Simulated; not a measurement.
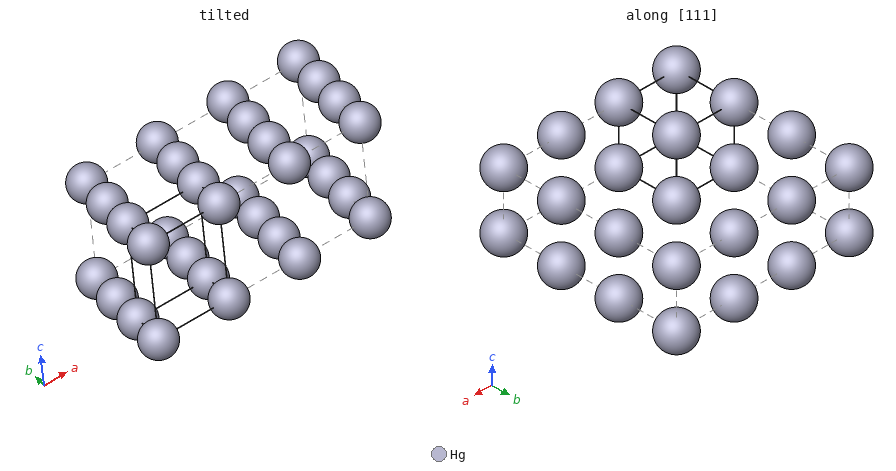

The structure above is drawn in spheres-only style and viewed slightly off an axis and along [111]. The drawing covers 3×3×1 cells, and the solid lines enclose one conventional unit cell.

Notes on the structure:

- The element is mercury.
- It takes space group P-1 (No. 2) on a primitive triclinic lattice.
- The cell holds one atom.
- Hg is surrounded by twelve Hg in a cuboctahedral arrangement.

Source of the structure: a structure listed in the Materials Project. The cell was then strained or its atoms displaced on purpose. A calculation with the program used it as input.

Cost: the PBE single point behind this took 44 s (wall time) on one thread (processor not recorded). The program was a development build.
